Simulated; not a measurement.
System: CsCl-type CsBr, space group Pm-3m, 2 atoms in the cell, relaxed with r2SCAN; cubic a = 4.320 Å. Starting point: PBE, built-in PAW set, no spin polarisation, no spin-orbit coupling, 4×4×4 k mesh, 420 eV cutoff, fixed occupations. Many-body step: G0W0 with empty bands 130, screening cutoff 80 eV and frequency treatment contour deformation.

In PBE the smallest gap over these k points is 4.44 eV, with direct gaps of 4.44 eV at Γ, 5.26 eV at M and 6.12 eV at X.

What does G0W0 give?

Answer. Over the k points that were corrected, the smallest gap goes from 4.44 eV in PBE (direct at Γ to within 0.02 eV) to 6.51 eV in G0W0 (direct at Γ), a change of +2.07 eV (+47 %). Counted from the valence top, the lowest empty level moves by +2.07 eV at Γ, +2.14 eV at M and +2.27 eV at X; over the 7 points that were corrected the shifts run from +2.07 to +2.36 eV: a spread of 0.29 eV on a mean of 2.21 eV, so one scissor shift describes this level only roughly. The quasiparticle weight (renormalisation factor) lies between 0.79 and 0.85 for the top filled and first empty levels.

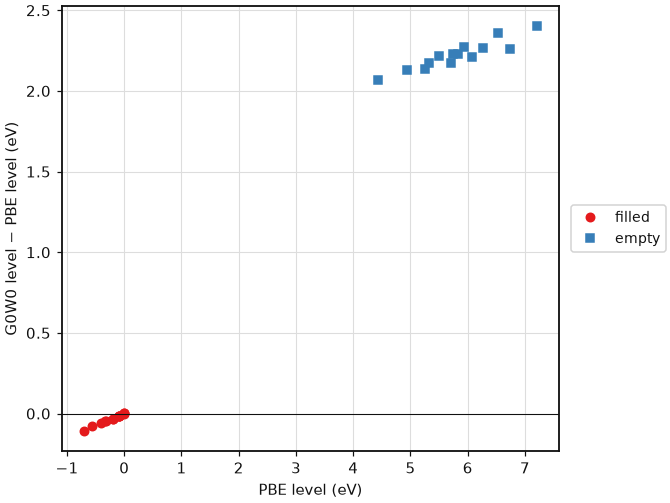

Change of each level from PBE to G0W0 against its PBE energy, both sets counted from their own valence top.

| k point | PBE direct gap (eV) | G0W0 direct gap (eV) |
| --- | --- | --- |
| Γ | 4.44 | 6.51 |
| M | 5.26 | 7.41 |
| X | 6.12 | 8.42 |

Spin-orbit coupling is left out, which matters for Cs and Br. Bands, cutoffs and mesh are finite, so these values aren't at the basis limit.

The run behind this (2 atoms in its input) took 12 s on 2 threads of Arm Neoverse V1, with a peak memory of 0.37 GiB. The command was `dft run input.yaml --threads 2 --pin off --max-ram 3686MiB --backend cpu --events-out ev --progress --plain --runs-dir out`. The host was shared, so the time is rough. The program was a development build.
